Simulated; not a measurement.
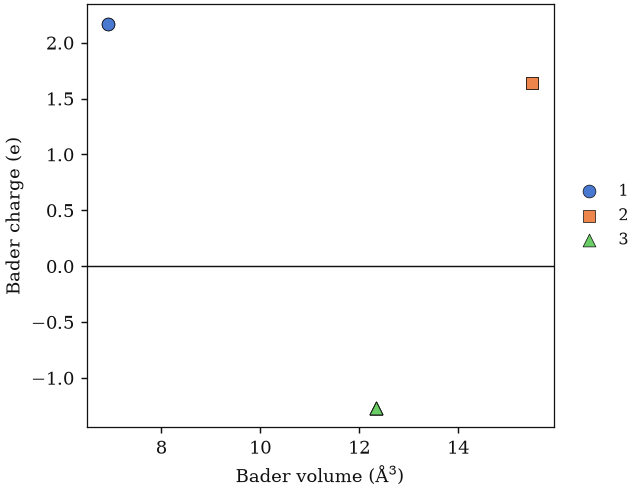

Bader charges of the atoms (positive: electrons lost), against the volumes of their basins.

Structure: SrVO3, space group Pm-3m, 10 atoms in the cell.

DFT with r2SCAN, PAW plane waves, spin-polarised, 3×6×6 k mesh, 500 eV cutoff.

**Which number is which element?**

1 is V; 2 is Sr; 3 is O. The Bader charges are V +2.17 e, Sr +1.64 e and O −1.27 e.

The cell is at −8 GPa in this functional.

Cost: the run behind this (10 atoms in its input) took 93 s of wall time on 2 threads (processor not recorded). The program was a development build.
